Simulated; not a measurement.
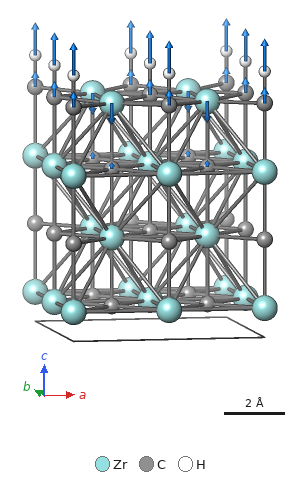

A constrained relaxation of a slab of composition Zr4HC4 (cut from the Fm-3m phase). The starting structure is drawn; blue arrows show the displacements, 10 times their true length.

Style: ball-and-stick. Shown: the 2 × 2 repeat of the cell, outlined in the plane, without the vacuum, slightly off an axis.

Case: H put at a top C site. The slab is the (1 0 0) face of ZrC with H on it. 4 atoms are held fixed.

Computed with DFT PBEsol, scalar-relativistic, plane waves, PAW.

Input
```yaml
crystal:
  lattice:
    - [3.3015289951, 0.0, 0.0]
    - [0.0, 3.3015289951, 0.0]
    - [0.0, 0.0, 26.0036006222]
  atoms:
    - { symbol: Zr, position: [0.0, 0.0, 0.3268778091] }
    - { symbol: C, position: [0.5, 0.5, 0.3268778091] }
    - { symbol: Zr, position: [0.5, 0.5, 0.4166551279] }
    - { symbol: C, position: [0.0, 0.0, 0.4166551279] }
    - { symbol: Zr, position: [0.0, 0.0, 0.5052660576] }
    - { symbol: C, position: [0.5, 0.5, 0.50646286] }
    - { symbol: Zr, position: [0.5, 0.5, 0.5924822095] }
    - { symbol: C, position: [0.0, 0.0, 0.5953386458] }
    - { symbol: H, position: [0.0, 0.0, 0.6368713556] }
basis:
  ecutwfc: 420
kpoints:
  mp_grid: { grid: [9, 9, 1] }
hamiltonian:
  xc: pbesol
scf:
  occupations: { method: gaussian, width: 0.1 }
output:
  forces: true
  eigenvalues: true
relax:
  adjacent_minimum: "off"
  f_tol: 0.03
  max_steps: 70
  constraints: [{ sites: [0, 1, 2, 3] }]
efield:
  axis: 3
  dipole_correction: true
```

### Atoms of which element are displaced furthest, and by how much?

Hydrogen: up to 0.11 Å, against 0.08 Å for zirconium.

### Describe the change and its energy.

Over 4 geometry steps the energy falls by 0.154 eV per cell of the calculation. Largest force component left free by the constraints: 1.9 eV/Å at the start, 0.0082 eV/Å at the end. H9 moves most: 0.11 Å along the normal (+c). Largest moves by element: H 0.11 Å, Zr 0.08 Å, C 0.06 Å. The cell stays as it was. Some distances before and after: C6–Zr7 2.237 → 2.138 Å, Zr5–C8 2.342 → 2.420 Å, C8–H9 1.080 → 1.137 Å, Zr5–Zr7 3.255 → 3.218 Å. Bond angles that change, for instance: Zr7–C8–Zr7 176.4° → 170.0°, Zr5–C8–Zr7 88.2° → 85.0°, Zr7–C8–H9 91.8° → 95.0°.

Limits of the set-up: the periodic images lie only 3.3 Å apart, so the values are limited by the cell's size.

The PBEsol relaxation behind this (9 atoms in its input) needed 97 s of wall time on one thread (processor not recorded). The program was a development build.
